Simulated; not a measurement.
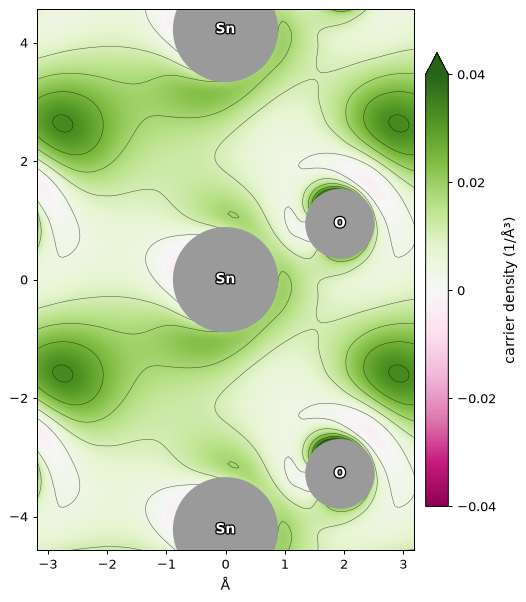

*SnO. Where the extra electron sits when 0.5 electron is added to the 4-atom cell of the calculation (uniform compensating background, atoms fixed); the change of density for each carrier, counted positive where the carrier is: a map on the (100) plane of the conventional cell, with grey discs over the atomic cores. Cores are masked to 0.9 Å (Sn) and 0.6 Å (O).*

Space group Pmn2_1. The cell comes from a database of computed structures, not from a measurement.

Theory: DFT PBE, scalar-relativistic, plane waves, PAW.

The plotted fields are those of the smooth pseudo-waves, so they aren't physical inside the PAW spheres.

Question: Describe the change of density.

Answer: Summed over atomic cells sized by the Bader volumes, the added electron divides as Sn about 80 % and O about 20 %; the most favoured element is Sn, which fills 65 % of the volume.
- Over the whole cell, outside the cores, it is densest 1.4 Å from a tin nucleus and 1.9 Å from an oxygen one.
- The counter-flow of charge adds up to under 0.1 e for each carrier.
- These are shares of the net change, screening included; the states that take the carrier can be more concentrated.
- This is very heavy doping, far beyond the dilute limit.

Run times: of two timed runs behind this (inputs of 4 atoms), the shorter took 35 s of wall time and the longer 38 s, on one thread of Intel Xeon 6975P-C (Granite Rapids). Launch command: `dft run input.yaml --threads 1 --pin off --max-ram 2560MiB --backend cpu --events-out ev --progress --plain --runs-dir out`. The hosts were shared, and the program was a development build.
